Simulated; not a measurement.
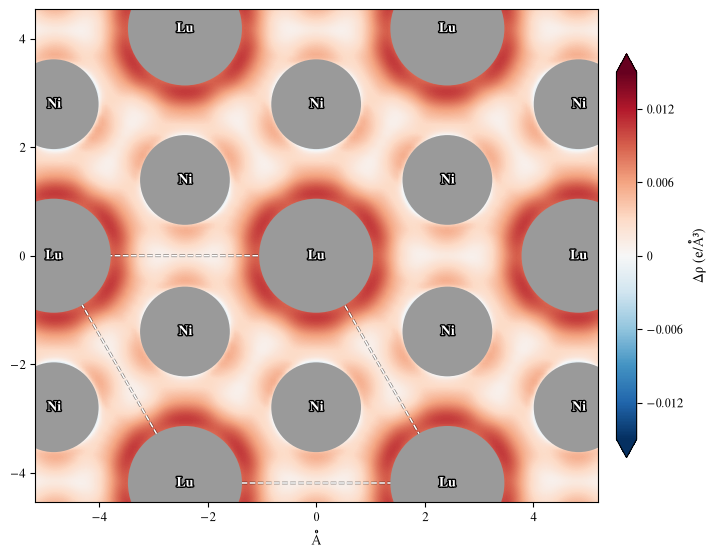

LuNi$_{5}$: difference of two self-consistent densities at the same geometry, ρ(PBEsol) − ρ(r2SCAN), on the (001) plane of the conventional cell. Grey discs cover the cores, where the PAW densities can't be compared. Cores are masked to 1.0 Å (Lu) and 0.8 Å (Ni).

Space group P6/mmm; spin-polarised.

Both runs: unnamed code, scalar-relativistic, plane waves and PAW, cutoffs of 420 and 500 eV, same k-points and PAW files (made with PBE).

**How does the change of level move the electrons?**

Against r2SCAN, and outside the masked cores, the largest gain lies at the edge of the masked cores of Lu and Ni, and the largest loss, 0.002 e/Å³, lies 1.6 Å from a nickel nucleus and 1.9 Å from a lutetium one.
Bader charges are Lu +1.71 and Ni −0.34 e with r2SCAN and Lu +1.61 and Ni −0.32 e with PBEsol. Among metals such charges hang on how the charge between the atoms is shared out.
At this volume the pressure is −6 GPa with r2SCAN and −8 GPa with PBEsol.
The integrated |spin density| goes from 2.9 to 2.0 μB in the cell of the calculation, and part of the map comes from this change.

Timing: of two timed runs behind this (inputs of 6 atoms), the shorter took 2.3 min of wall time and the longer 5.7 min, on 2 threads of Arm Neoverse N1. Launch command: `dft run input.yaml --threads 2 --pin off --max-ram 4096MiB --backend cpu --events-out ev --progress --plain --runs-dir out`. The hosts were shared with other jobs. The program was a development build.
